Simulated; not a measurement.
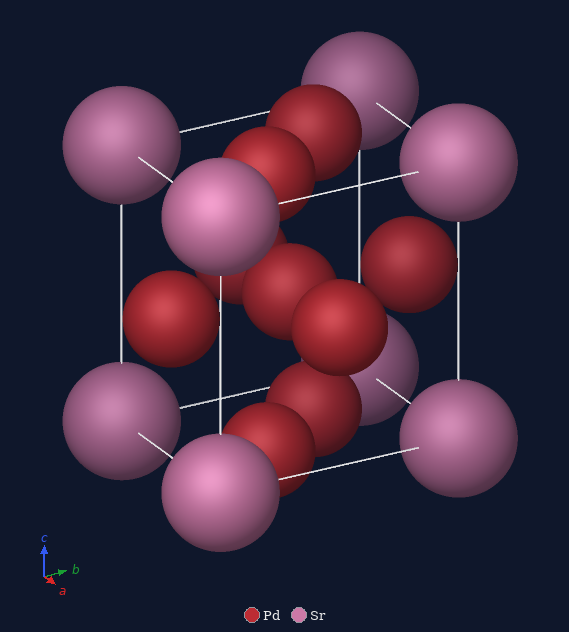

An orthographic spheres-only view of the structure, slightly off an axis. The conventional unit cell is outlined; an atom on or near a face, edge or corner is repeated at each equivalent position.

Cell constants: a = 5.466 Å, b = 5.466 Å, c = 4.460 Å, α = 90.00°, β = 90.00°, γ = 120.00°.

The composition is SrPd5.

> Determine the space group.

P6/mmm (No. 191), with Pd on 2c, Pd on 3g and Sr on 1a.

> Which known structure type is this?

CaCu₅ type.

About the cell: it is a structure as deposited in the Crystallography Open Database, scaled to 104.7 % of the listed volume, and it is unrelaxed. It was run through an electronic-structure code as a DFT input.

Timing: the run behind this (6 atoms in its input) took 71 s (wall time) on one thread (processor not recorded). The program was a development build.
